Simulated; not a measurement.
Al4C3 and related structures: several calculations on one system

## 1. Relaxation

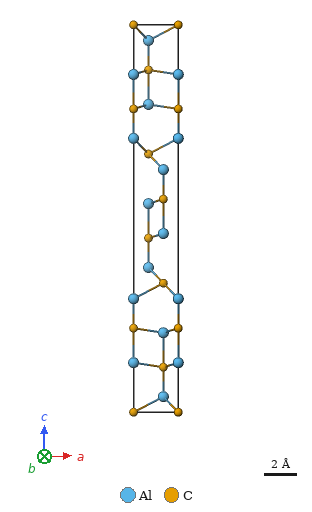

This is the input geometry for a relaxation of a crystal of Al₄C₃ (set up in R-3m). The picture is a ball-and-stick view of the conventional cell (3 times the calculation's cell), seen along the b axis. Lengths and directions refer to the drawn axes.

These are results of DFT PBEsol, scalar-relativistic, plane waves, PAW, not measurements.

Input
```yaml
crystal:
  lattice:
    - [1.6645003098, 0.9609997019, 8.32667]
    - [-1.6645003098, 0.9609997019, 8.32667]
    - [0.0, -1.9219994038, 8.32667]
  atoms:
    - { symbol: Al, position: [0.128, 0.128, 0.128] }
    - { symbol: Al, position: [0.872, 0.872, 0.872] }
    - { symbol: Al, position: [0.293, 0.293, 0.293] }
    - { symbol: Al, position: [0.707, 0.707, 0.707] }
    - { symbol: C, position: [0.217, 0.217, 0.217] }
    - { symbol: C, position: [0.783, 0.783, 0.783] }
    - { symbol: C, position: [0.0, 0.0, 0.0] }
basis:
  ecutwfc: 420
kpoints:
  mp_grid: { grid: [12, 12, 12] }
hamiltonian:
  xc: pbesol
scf:
  occupations: { method: gaussian, width: 0.02 }
output:
  forces: true
  stress: true
  eigenvalues: true
relax:
  adjacent_minimum: "off"
  f_tol: 0.005
  max_steps: 80
  cell: { stress_tol: 0.05 }
```

Launched with:
```bash
dft run input.yaml --threads 4 --pin off --max-ram 9216MiB --backend cpu --events-out ev --progress --plain --runs-dir out
```

Question: Predict the outcome.

Answer: The energy falls by 5.6 meV per atom in 4 accepted moves (5 points after the start). Largest force component: 0.59 eV/Å at the start, 0.0043 eV/Å at the end. The pressure goes from 1.15 to −0.01 GPa. At 1 point the geometry stayed and the basis and grid were re-selected for the new cell (energy shift of 0.1 meV per atom at most each time). The largest moves relative to the cell, 0.048 Å, are those of Al1 and Al2. Al2 goes along −c. Largest moves by element: Al 0.048 Å, C 0.009 Å. Cell: a = b 3.329 → 3.338 Å (+0.3 %), c 24.980 → 24.982 Å (0.0 %). Volume +0.6 %. Among the contacts that change: Al1–C5 2.223 → 2.167 Å, Al3–C5 1.898 → 1.919 Å, Al1–C6 1.944 → 1.955 Å. The space group stays R-3m (No. 166).

## 2. Relaxation

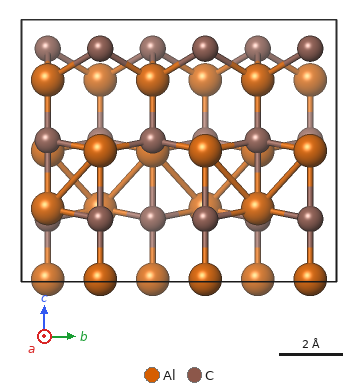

A defect cell of composition Al11C9 (cell charge −3), before the relaxation. Style: ball-and-stick. Shown: the conventional cell (2 times the calculation's cell) (origin shifted), along the a axis. Lengths and directions refer to the drawn axes.

Case: Al vacancy, atoms relaxed.

Theory: DFT PBEsol, scalar-relativistic, plane waves, PAW.

The input:
```yaml
crystal:
  lattice:
    - [0.0, -5.7817548918, 0.0]
    - [5.0071466148, -2.8908774459, 0.0]
    - [0.0, -1.9272516306, 8.3274397803]
  atoms:
    - { symbol: Al, position: [0.203407731, 0.3333333333, 0.3897768071] }
    - { symbol: Al, position: [0.8700743976, 0.0, 0.3897768071] }
    - { symbol: Al, position: [0.796592269, 0.6666666667, 0.6102231929] }
    - { symbol: Al, position: [0.4632589357, 0.3333333333, 0.6102231929] }
    - { symbol: Al, position: [0.1299256024, 1.0, 0.6102231929] }
    - { symbol: Al, position: [0.3731864375, 0.6666666667, 0.8804406875] }
    - { symbol: Al, position: [0.0398531042, 0.3333333333, 0.8804406875] }
    - { symbol: Al, position: [0.7065197708, 1.0, 0.8804406875] }
    - { symbol: Al, position: [0.9601468958, 0.6666666667, 0.1195593125] }
    - { symbol: Al, position: [0.6268135625, 0.3333333333, 0.1195593125] }
    - { symbol: Al, position: [0.2934802292, 0.0, 0.1195593125] }
    - { symbol: C, position: [0.4500096489, 0.6666666667, 0.6499710532] }
    - { symbol: C, position: [0.1166763156, 0.3333333333, 0.6499710532] }
    - { symbol: C, position: [0.7833429823, 1.0, 0.6499710532] }
    - { symbol: C, position: [0.8833236844, 0.6666666667, 0.3500289468] }
    - { symbol: C, position: [0.5499903511, 0.3333333333, 0.3500289468] }
    - { symbol: C, position: [0.2166570177, 1.0, 0.3500289468] }
    - { symbol: C, position: [0.6666666667, 0.6666666667, 0.0] }
    - { symbol: C, position: [0.3333333333, 0.3333333333, 0.0] }
    - { symbol: C, position: [1.0, 0.0, 0.0] }
total_charge: -3
basis:
  ecutwfc: 420
kpoints:
  mp_grid: { grid: [4, 4, 4] }
hamiltonian:
  xc: pbesol
scf:
  occupations: { method: gaussian, width: 0.05 }
output:
  forces: true
  stress: true
  eigenvalues: true
  write_density: true
  write_potential: true
  elf: true
  volumetric_format: npy
relax:
  adjacent_minimum: "off"
  f_tol: 0.02
  max_steps: 50
```

Command:
```bash
dft run input.yaml --threads 4 --pin off --max-ram 9216MiB --backend cpu --events-out ev --progress --plain --runs-dir out
```

### Predict the outcome.

After 5 accepted moves (6 points after the start) the energy has fallen by 1.354 eV per cell of the calculation. The largest force component goes from 2 to 0.017 eV/Å. 1 step only repeated the SCF at the same geometry. The largest moves, 0.21 Å, are those of Al4 and Al5. Al5 goes along [−2 1 −2]. By element the largest moves are Al 0.21 Å, C 0.20 Å. The lattice vectors keep their values. Some distances before and after: Al3–C15 2.167 → 2.001 Å, Al9–C19 2.169 → 2.281 Å, Al10–C19 2.169 → 2.270 Å, Al3–C13 1.955 → 2.042 Å. Among the angles between lasting bonds that change: C12–Al4–C16 99.7° → 116.7°, C12–Al3–C15 99.7° → 116.3°, Al3–C15–Al9 180.0° → 167.4°.

History of the run:

| step | E − E(0), meV/atom | largest force component, eV/Å | note |
| --- | --- | --- | --- |
| 0 | 0.00 | 2.0334 |  |
| 1 | -46.69 | 1.0428 |  |
| 2 | -54.26 | 1.1338 |  |
| 3 | -66.47 | 0.3137 |  |
| 4 | -67.61 | 0.1312 |  |
| 5 | -67.72 | 0.0170 |  |
| 6 | -67.72 | 0.0170 | same geometry, SCF repeated |

The end point in the same view:

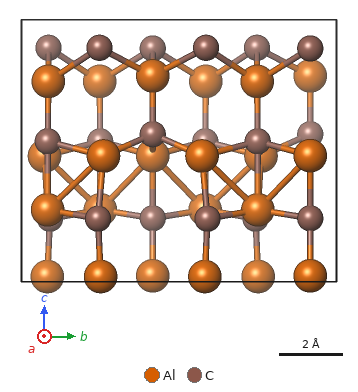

Limits of the set-up: the periodic images lie only 5.8 Å apart, so the values are limited by the cell's size; the cell is charged, on a uniform background, and energies carry no finite-size correction.

## 3. Vacancy jump

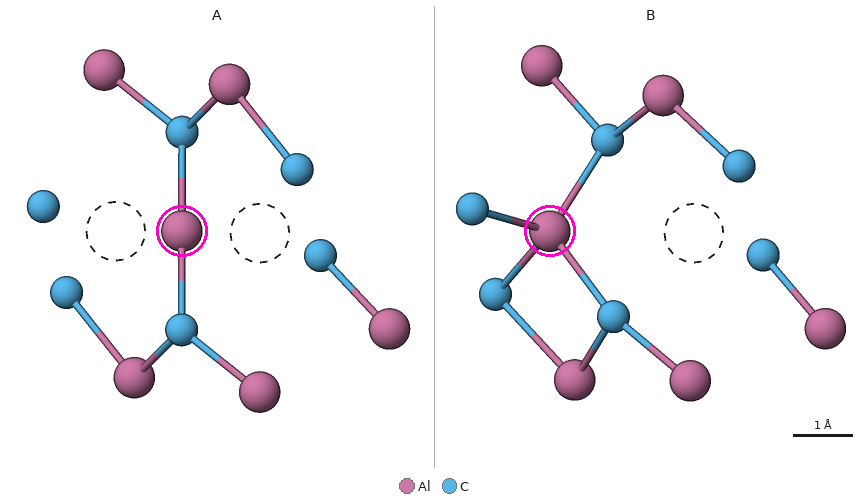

A vacancy jump of aluminium in Al4C3 (R-3m phase), in a cell of charge −3 (on a uniform background) with 20 atoms, whose images lie 5.8 Å apart. One frame is the relaxed vacancy; in the other the neighbouring Al atom (ringed) was set half-way along its jump of 2.66 Å and all atoms were relaxed in the symmetry of that start. Dashed circles mark empty sites. Style: ball-and-stick. Shown: the slice 3.8 Å thick through the jump, out to 4.1 Å from its middle, across the jump.

Computed with an electronic-structure code, DFT PBEsol, scalar-relativistic, plane waves, PAW. (plane-wave cutoff 420 eV; k-point mesh 4 × 4 × 4; occupations gaussian; smearing width 0.05 eV; no spin polarisation; atoms relaxed in a fixed cell; force threshold 0.02 eV/Å).

> Which frame is the half-way one, and how far apart are the two in energy?

Frame A is the half-way start after relaxation. It lies 1.75 eV above the relaxed vacancy. The atom stays half-way, on the straight line. The symmetry of the start was kept and can hold it there, so for a path with one hump at the middle this is the barrier or an upper bound to it. There it has 2 C as nearest neighbours, the closest at 1.87 Å. The gap on the mesh is 0.28 eV with the relaxed vacancy and 0.10 eV half-way.

Limits of the set-up: the periodic images lie only 5.8 Å apart, so the values are limited by the cell's size; the cell is charged, on a uniform background, and energies carry no finite-size correction.

Wall-clock times, where recorded: PBEsol cell relaxation (7 atoms), 24 s; PBEsol relaxation (2 runs, 20 atoms), 41 to 66 s each. They ran on 4 threads of Arm Neoverse V1. The times give a sense of scale, and aren't a controlled comparison. The hosts were shared, so the times are rough. The program was a development build.
